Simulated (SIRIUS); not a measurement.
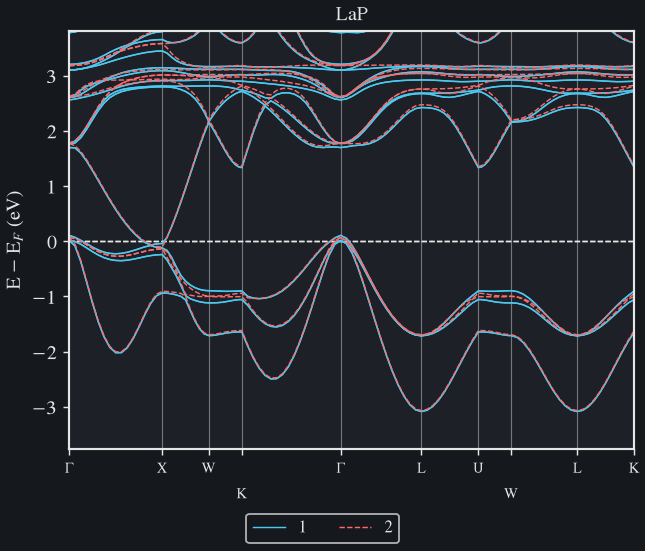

Band structures of rocksalt LaP, space group Fm-3m, 2 atoms in the primitive cell (cubic a = 6.025 Å), by two methods on the same cell. Each is counted from its own Fermi level.

Question: Which curve is which? The methods: PBE+SOC, PBE.

Answer: 1 is PBE+SOC; 2 is PBE. PBE+SOC gives a metal and PBE gives a metal. Spin-orbit coupling splits levels that are degenerate without it.

Settings. PBE+SOC: all-electron FP-LAPW, spin-orbit coupling, no magnetisation, 8×8×8 k mesh, Fermi-Dirac smearing of 0.05 eV (SIRIUS 7.12.0). PBE: all-electron FP-LAPW (Koelling-Harmon valence), no spin polarisation, no spin-orbit coupling, 8×8×8 k mesh, Fermi-Dirac smearing of 0.05 eV (SIRIUS).

PBE+SOC: few first-variational states were used for spin-orbit coupling, so levels can be off by a tenth of an eV or more.

Wall times with 2 atoms in the input: PBE band structure, 81 s; PBE band structure with spin-orbit coupling, 3 min. They ran on one thread of Arm Neoverse V2. Each time covers all that its run computed. The hosts were shared, so the times are rough.
